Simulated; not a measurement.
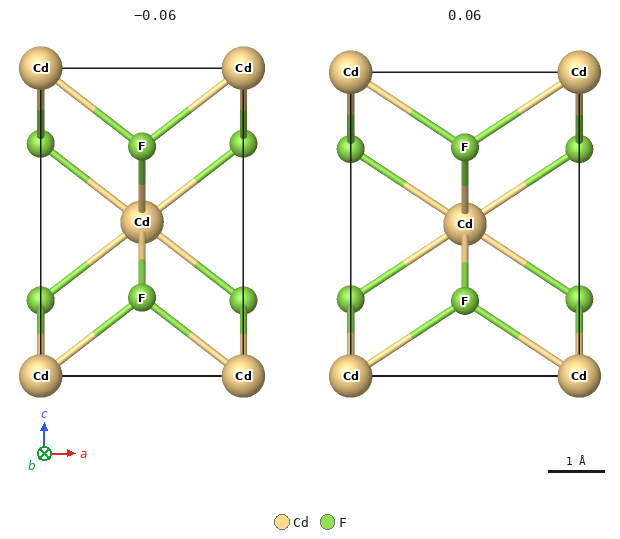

Crystalline CdF₂ (set up in Fm-3m), under uniaxial strain along a (b, c and atoms relaxed), with energies (extrapolated to zero smearing) counted from the relaxed crystal, which is the row at zero; the cubic crystal is set up in a tetragonal cell with a = a(cubic)/√2 and c = a(cubic). The picture shows the first and the last member. A ball-and-stick model of the cell of the calculation, seen along the b axis.

Computed with an electronic-structure code: DFT PBE, scalar-relativistic, plane waves, PAW. Set-up: plane-wave cutoff 420 eV; k-point mesh 6 × 6 × 4; occupations gaussian; smearing width 0.02 eV; no spin polarisation; force threshold 0.008 eV/Å.

```tsv
strain	energy (meV/atom)	a (Å)	b (Å)	c (Å)	band gap (eV)
−0.06	9.54	3.643	4.053	5.534	2.92
−0.04	4.06	3.721	3.991	5.513	2.94
−0.02	1.00	3.798	3.932	5.495	2.93
0.0	0.00	3.876	3.876	5.481	2.92
0.02	0.90	3.954	3.824	5.471	2.90
0.04	?	?	?	?	?
0.06	7.38	4.109	3.732	5.460	2.86
```

Estimate the missing row from the others, and compare with the calculation.

Answer. A parabola through three neighbouring rows (0.0, 0.02, 0.06) gives, with Lagrange weights, (−0.3333)(0.00) + (1.0000)(0.90) + (0.3333)(7.38) = 3.36 meV/atom. The calculation gives 3.40 meV/atom (a = 4.031 Å, b = 3.776 Å, c = 5.464 Å). The estimate is 0.04 meV/atom too low. For the gap a parabola through the rows 0.0, 0.02, 0.06 gives 2.88 eV, and the calculation 2.88 eV (semilocal gaps, lower than measured ones as a rule). From the first member to the last: Cd–F 2.303 → 2.458 Å, Cd–F 2.439 → 2.321 Å.

The whole series:

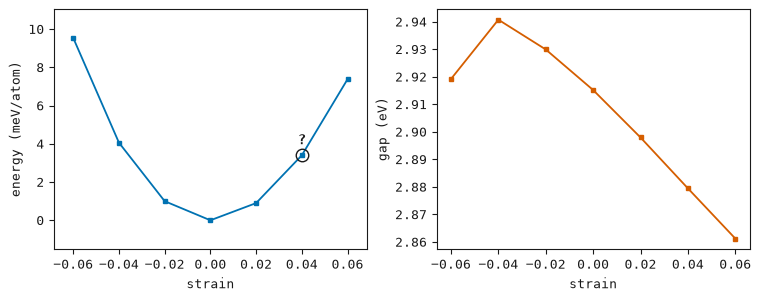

Whether another phase lies lower wasn't checked.

Wall-clock times with 6 atoms in the input, where recorded: PBE single point, 4.9 s; PBE cell relaxation (6 runs), 65 to 92 s each. They ran on one thread of Arm Neoverse V1. Launch command: `dft run input.yaml --threads 1 --pin off --max-ram 2560MiB --backend cpu --events-out ev --progress --plain --runs-dir out`. The times give a sense of scale, and aren't a controlled comparison. The hosts were shared, and the program was a development build.
